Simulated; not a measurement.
## Electronic structure of P₂W in real space

Input

```
crystal:
  lattice:
    - [1.58245, -5.57995, 0.0]
    - [1.58245, 5.57995, 0.0]
    - [0.0, 0.0, 4.9732]
  atoms:
    - { symbol: P, position: [0.5701, 0.4299, 0.3833] }
    - { symbol: P, position: [0.4299, 0.5701, 0.8833] }
    - { symbol: P, position: [0.702, 0.298, 0.6997] }
    - { symbol: P, position: [0.298, 0.702, 0.1997] }
    - { symbol: W, position: [0.90686, 0.09314, 0.5] }
    - { symbol: W, position: [0.09314, 0.90686, 0.0] }
basis:
  ecutwfc: 500
kpoints:
  mp_grid: { grid: [12, 12, 8] }
hamiltonian:
  xc: r2scan
scf:
  occupations: { method: gaussian, width: 0.1 }
output:
  forces: true
  stress: true
  eigenvalues: true
  write_density: true
  write_potential: true
  elf: true
  volumetric_format: npy
relax:
  adjacent_minimum: "off"
  f_tol: 0.005
  max_steps: 80
  cell: { stress_tol: 0.05 }
```

Run with:

```sh
dft run input.yaml --threads 1 --pin off --max-ram 2560MiB --backend cpu --events-out ev --progress --plain --runs-dir out
```

Below, planes, directions and counts refer to the conventional cell (a = 3.18 Å, b = 11.17 Å, c = 4.99 Å, α = 90.00°, β = 90.00°, γ = 90.00°).

The fields are those of the run's last geometry, not of the input's.

Space group Cmc2₁.

Level of theory: DFT r2SCAN, scalar-relativistic, plane waves, PAW.

In a PAW calculation such maps are meaningful between the atoms, not at the nuclei.

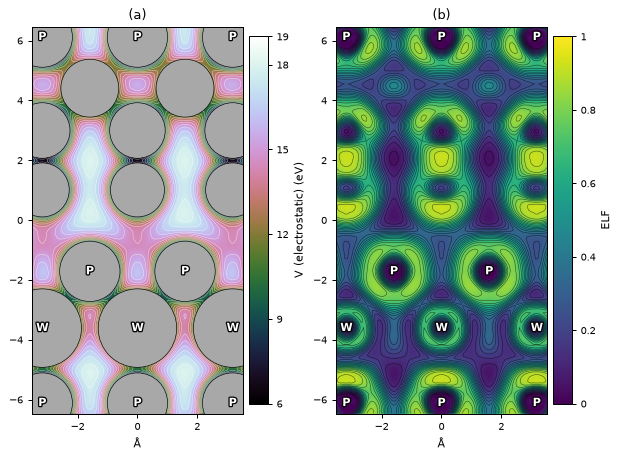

Figure 1. (a) electrostatic potential energy of an electron; (b) ELF on the (011) plane of the conventional cell. Grey discs cover the atomic cores in the potential map.

Interpret the plot.

Answer.
- The plane passes through P and W nuclei.
- Atoms just off the plane (P, 0.4 Å away and W, 0.9 Å away) can leave unmarked features too.
- P–W (2.48 Å): the ELF peaks at about 0.85 in the valence shell of P, 0.8 Å from its nucleus, and is about 0.50 at the midpoint.
- The features right at W lie inside the PAW spheres, where the map follows smoothed inner orbitals and isn't to be read closely.
- Outside the cores the potential energy rises away from the atoms and is highest about 1.9 Å from the nearest atoms; its zero is arbitrary.

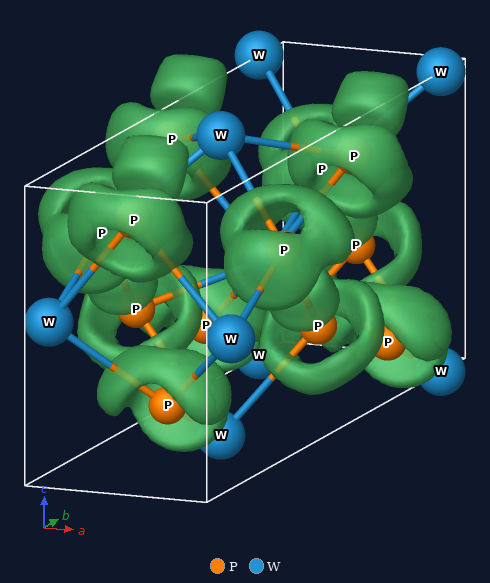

Figure 2. Isosurface of the electron localisation function at 0.75 (green), seen slightly off an axis. Core shells and regions of very low density are left out. Sticks mark near contacts.

What do the ELF domains correspond to?

Answer. The ELF exceeds this value in four regions between bonded P–P atoms and eight regions wrapped around P (the valence shell of each), counted in one cell of 12 atoms. Any copies at cell faces, edges or corners count once.


P–P (2.16 Å): the ELF peaks at about 0.90 between the atoms.

Does the calculation give a band gap?

Answer. It has no gap at the Fermi level at this level of theory.

Time and hardware: a run of the r2SCAN cell relaxation behind this (6 atoms in its input) took 9.8 min of wall time on one thread of Arm Neoverse V2, with a peak memory of 1 GiB. The host was shared with other jobs. The program was a development build.
